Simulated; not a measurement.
Zn4PS3 (distorted or defective cell)

```
CELL_PARAMETERS angstrom
0.00000 -5.44231 0.00000
0.00000 0.00000 -5.44231
5.44231 0.00000 0.00000
ATOMIC_POSITIONS crystal
Zn 0.00207 0.00207 0.00207
Zn 0.49793 0.00207 0.49793
Zn 0.00207 0.49793 0.49793
Zn 0.49793 0.49793 0.00207
P 0.25000 0.25000 0.25000
S 0.75000 0.25000 0.75000
S 0.25000 0.75000 0.75000
S 0.75000 0.75000 0.25000
```

Spin-polarised.

Computed with DFT PBE, scalar-relativistic, plane waves, PAW.

**Predict the valence pseudo-density and electron localisation function between the atoms.**

Zn–P (2.34 Å): ρ is about 0.52 e/Å³ halfway; the ELF peaks at about 0.90 in the valence shell of P, 0.8 Å from its nucleus, and is about 0.65 at the midpoint.
Zn–S (2.36 Å): ρ is about 0.49 e/Å³ halfway; the ELF peaks at about 0.90 in the valence shell of S, 0.8 Å from its nucleus, and is about 0.55 at the midpoint.

**Does the calculation make it a metal, or give it a gap?**

It has no gap at the Fermi level at this level of theory.

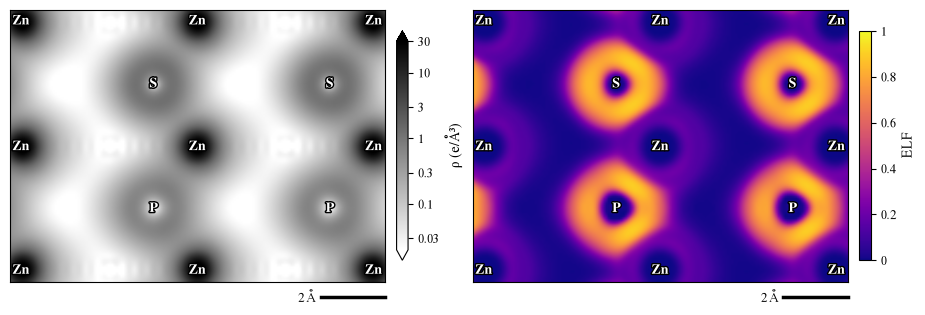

Computed valence pseudo-density and electron localisation function on the (101) plane of the calculation cell, in this order. 

Timing: the PBE relaxation behind this (8 atoms in its input) took 2.1 s on 4 threads of Intel Xeon Platinum 8581C (Emerald Rapids), with a peak memory of 0.48 GiB. Command: `dft run input.yaml --threads 4 --pin off --max-ram 8192MiB --backend cpu --events-out ev --progress --plain --runs-dir out`. The host was shared, so the time is rough. The program was a development build.
